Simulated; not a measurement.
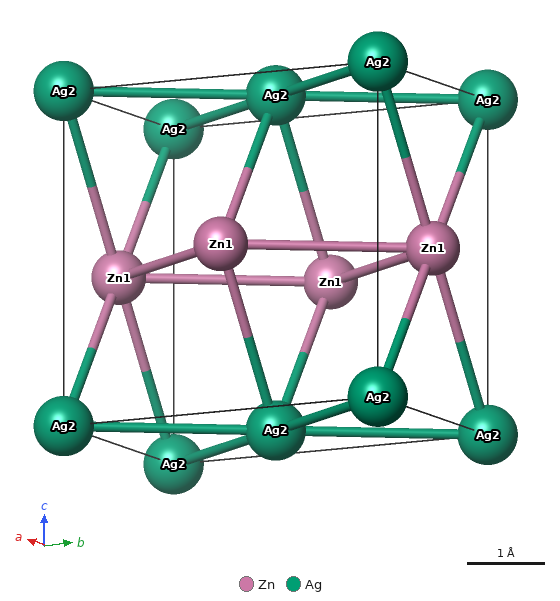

The starting point is a symmetric starting cell of ZnAg. A ball-and-stick model of the conventional cell (2 times the calculation's cell), seen from a free direction. Lengths and directions refer to the drawn axes.

Theory: DFT PBE, scalar-relativistic, plane waves, PAW. (plane-wave cutoff 420 eV; k-point mesh 16 × 16 × 10; occupations gaussian; smearing width 0.1 eV; no spin polarisation)

Now this is done to it. The cell is strained by +1.6 % along b, −3.0 % along a, −5.7 % along c (volume −7.1 %) and atoms are displaced by 0.10 Å relative to the cell: Ag2 0.10 Å along −a, Zn1 0.10 Å along +a. No relaxation follows. The starting cell wasn't computed here and needn't be at equilibrium, so the pressure needn't be due to the change alone.

### Predict the response.

The pressure is 15.9 GPa (not all of it need come from the change, since the unchanged cell can be under pressure at this level too). The principal stresses (compression positive) are 24.9 GPa along c, 15.8 GPa along a, 6.9 GPa along b. The largest forces, 0.84 eV/Å, act on Zn1 and Ag2; on Ag2 it points along +a. The forces point straight back along the displacements (cosine −1.00). Among the bonded contacts that change: Ag–Zn 2.704 → 2.465 to 2.691 Å, Ag–Ag 3.102 → 3.007 Å, Zn–Zn 2.774 → 2.779 Å, Ag–Ag 2.774 → 2.779 Å. The space group (tolerance 0.01 Å) goes from Cmmm (No. 65) to Amm2 (No. 38).

Drawn alike, the variant:

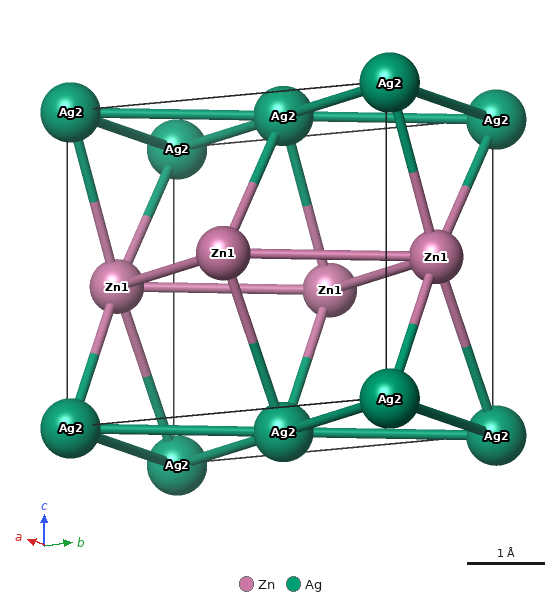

Cost: the PBE single point behind this (2 atoms in its input) took 37 s of wall time on one thread of Arm Neoverse N1. Command: `dft run input.yaml --threads 1 --pin off --max-ram 1331MiB --backend cpu --events-out ev --progress --plain --runs-dir out`. The host was shared, and the program was a development build.
